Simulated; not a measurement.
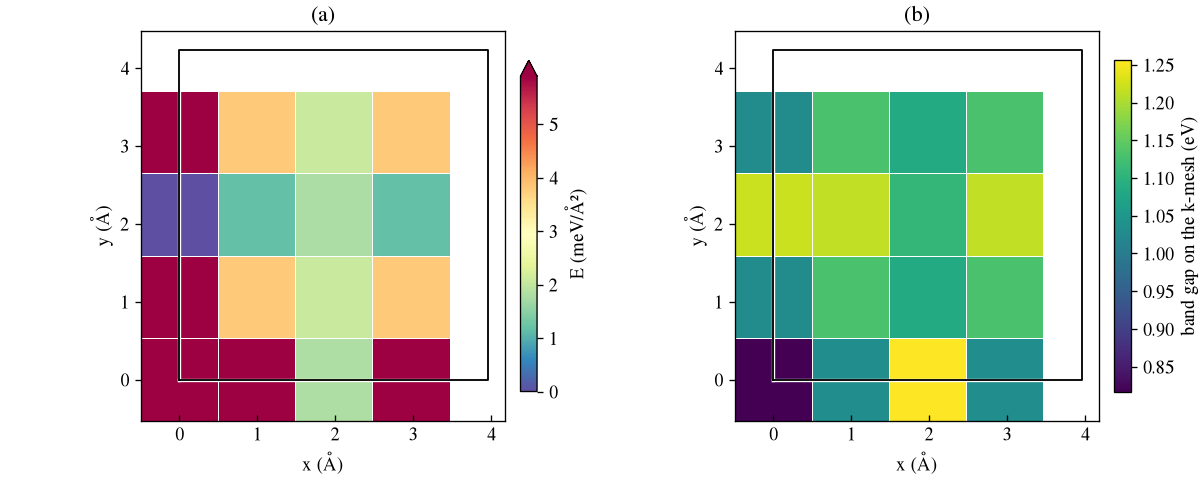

A bilayer of two GeSe sheets (8 atoms in the cell). The upper layer of a bilayer is slid over the lower one; relaxed at each slide: nothing; the origin of the map has Se6 above Se3; the distance between the facing planes is held at 3.11 Å. Places are given modulo a cell vector. The map is drawn in real space over the plane of the slide. Grid: 4 × 4 points; 9 points were computed and 7 follow by symmetry. Energies: meV/Å², counted from the lowest grid point. At a held distance the lowest stacking need not be the one that binds best once the distance relaxes. Theory: DFT PBE+D3(BJ), scalar-relativistic, plane waves, PAW. Settings: cutoff 420 eV, k-mesh 7×6×1, gaussian smearing 0.05 eV, no spin polarisation.

Panel (a) is the energy and panel (b) the computed band gap on the k-mesh on the same grid.

The picture shows one coloured cell a grid point, the outline of one cell of the plane, one colour for all values above the top of the scale.

### How does the band gap on the k-mesh vary over the map, and what is it at the lowest grid point?

It runs from 0.82 eV at (0/4, 0/4) of the cell vectors to 1.26 eV at (2/4, 0/4) of the cell vectors. At the lowest grid point, (0/4, 2/4) of the cell vectors, it is 1.22 eV.

PAW datasets: the set soft_1.

Cost: the run behind this (8 atoms in its input) took 6.1 min (wall time) on 2 threads of AMD EPYC 7R43 (Zen 3). Launch command: `dft run input.yaml --threads 2 --pin off --max-ram 6144MiB --backend cpu --events-out ev --progress --plain --runs-dir out`. The host was shared with other jobs. The program was a development build.
